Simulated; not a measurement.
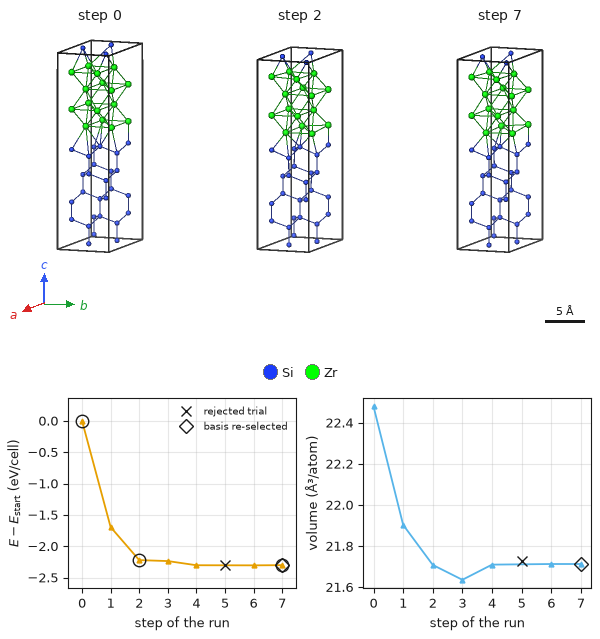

Frames of a relaxation of an interface cell of composition Zr$_{8}$Si$_{15}$, marked on the history of the run. A ball-and-stick model of the cell of the calculation (origin shifted), seen from a free direction.

Case: film shifted by (0, 0) in the plane.

Level of theory: DFT PBE, scalar-relativistic, plane waves, PAW. Set-up: plane-wave cutoff 420 eV; k-point mesh 6 × 6 × 1; occupations gaussian; smearing width 0.1 eV; no spin polarisation; cell relaxed at fixed a, b, gamma, alpha, beta; force threshold 0.02 eV/Å; at most 70 steps.

### What happens along the run?

A Si atom moves most relative to the cell: 0.40 Å along +c. Largest moves by element: Si 0.40 Å, Zr 0.33 Å. The volume changes by −3.4 %, with a = b unchanged at 6.699 Å, c 26.603 → 25.696 Å (−3.4 %). Some distances before and after: Si–Zr 3.893 → 3.212 Å, Si–Zr 3.519 → 2.897 Å, Si–Zr 3.519 → 2.919 Å, Si–Zr 3.504 → 3.079 Å. Bond angles that change, for instance: Zr–Si–Zr 56.8° → 71.5°, Zr–Si–Zr 56.8° → 69.7°, Zr–Si–Zr 62.1° → 73.4°. Over 5 accepted moves (7 points after the start) the energy falls by 2.301 eV per cell of the calculation. Largest force component: 1.2 eV/Å at the start, 0.01 eV/Å at the end. Pressure: −3.17 GPa at the start and −1.91 GPa at the end. The line search rejected the trial step at point 5 of the run, counted from 0. At 1 point the geometry stayed and the basis and grid were re-selected for the new cell (energy shift of 3.1 meV per cell of the calculation at most each time). The run took 6.1 min on 8 threads of Intel(R) Xeon(R) Processor @ 2.70GHz, on a shared host, peak memory 6.3 GiB. Energy changes below include the shifts from bases selected anew. From step 0 to 2: Si atoms move most (0.37 Å), volume −3.4 %, energy −2.221 eV per cell of the calculation. From step 2 to 7: Zr atoms move most (0.10 Å), energy −80.4 meV per cell of the calculation.

```tsv
step	E − E(0), meV/atom	largest force component, eV/Å	pressure, GPa	volume, Å³/atom	note
0	0.00	1.2062	-3.17	22.479	
1	-36.83	0.8775	-2.04	21.903	
2	-48.28	0.1751	-1.86	21.708	
3	-48.61	0.2072	-1.61	21.636	
4	-50.06	0.0604	-1.90	21.710	
5	-50.03	0.0605	-1.97	21.727	rejected
6	-50.10	0.0099	-1.91	21.713	
7	-50.03	0.0100	-1.91	21.713	same geometry, new basis
```
